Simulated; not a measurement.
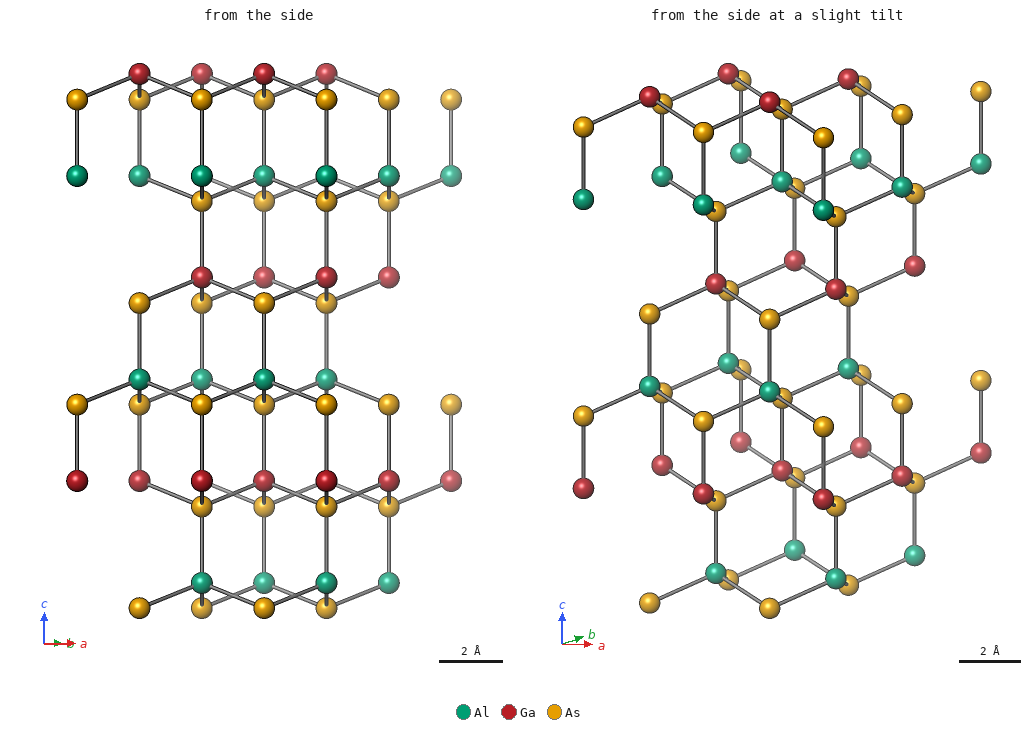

A ball-and-stick picture of a periodic slab, seen from the side and from the side at a slight tilt. The surface normal points up in side views; the vacuum is left out. 2×2 cells are drawn in the plane, with atoms at the edges repeated.

The cell holds 3 Al, 3 Ga, 6 As.

With which atoms do the two faces end?

Answer. The top face ends in Ga, the bottom face in As. The faces differ, so the slab can carry a dipole.

What is the slab's thickness, atom centre to atom centre?

Answer. About 17 Å from the lowest to the highest atom.

What is the stacking of atomic planes, top to bottom?

Answer. Twelve planes: Ga / As / Al / As / Ga / As / Al / As / Ga / As / Al / As.

It goes back to a structure listed in the Materials Project. The crystal was then opened or pressed together across a cut. A calculation with the program used it as input.

Timing: the r2SCAN single point behind this (12 atoms in its input) took 54 s (wall time) on 2 threads of Intel Xeon 6975P-C (Granite Rapids), with a peak memory of 1.5 GiB. The host was shared with other jobs. The program was a development build.
